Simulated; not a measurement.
A periodic structure is given below.

```cif
data_structure
_symmetry_space_group_name_H-M 'P 1'
_symmetry_Int_Tables_number 1
_cell_length_a 2.4957
_cell_length_b 7.9242
_cell_length_c 4.3216
_cell_angle_alpha 90.000
_cell_angle_beta 90.000
_cell_angle_gamma 90.000
_cell_volume 85.47
loop_
_atom_site_label
_atom_site_type_symbol
_atom_site_fract_x
_atom_site_fract_y
_atom_site_fract_z
_atom_site_occupancy
B1 B 0.50000 0.00000 0.50003 1
N1 N 0.50000 0.00000 0.16667 1
B2 B 0.50000 0.50000 0.00003 1
N2 N 0.50000 0.50000 0.66667 1
B3 B 0.00000 0.00000 0.00003 1
N3 N 0.00000 0.00000 0.66667 1
B4 B 0.00000 0.50000 0.50003 1
N4 N 0.00000 0.50000 0.16667 1
```

**What does this file describe?**

Composition: BN. Space group Fmm2 (No. 42), lattice face-centred orthorhombic. The cell has 8 atoms, namely 4 B, 4 N. Around each B lie three N in a trigonal planar arrangement at 1.44 Å. N is coordinated by three B in a trigonal planar arrangement at 1.44 Å. The contacts within bonding distance build BN layers parallel to (010).

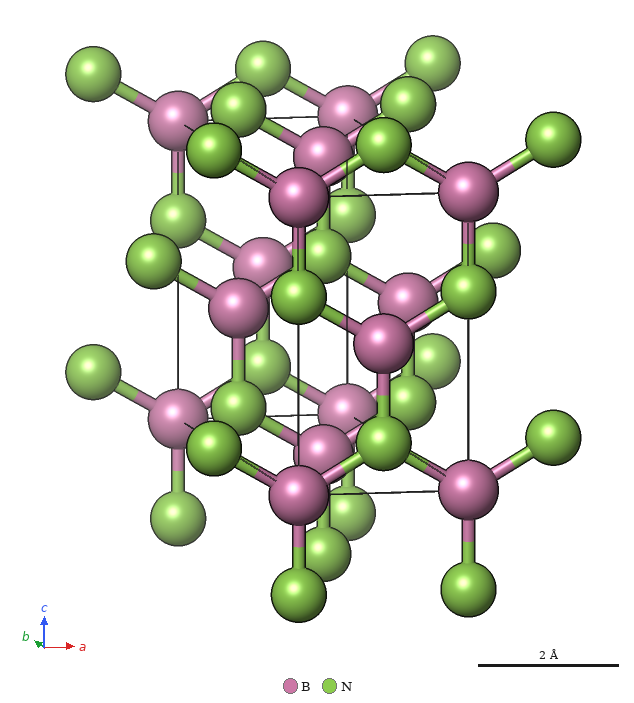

A ball-and-stick rendering, viewed slightly off an axis. One conventional unit cell is framed, with atoms on its boundary repeated. Some neighbours outside the box are added. Colours: boron pink, nitrogen green.

Starting structure: a structure listed in the Materials Project. It was relaxed with DFT HSE06, scalar-relativistic, plane waves, PAW.

Cost: the HSE06 cell relaxation behind this (2 atoms in its input) took 7.1 min (wall time) on one thread of Intel Xeon 6975P-C (Granite Rapids), with a peak memory of 1.6 GiB. Command: `dft run input.yaml --threads 1 --pin off --max-ram 2560MiB --backend cpu --events-out ev --progress --plain --runs-dir out`. The host was shared with other jobs. The program was a development build.
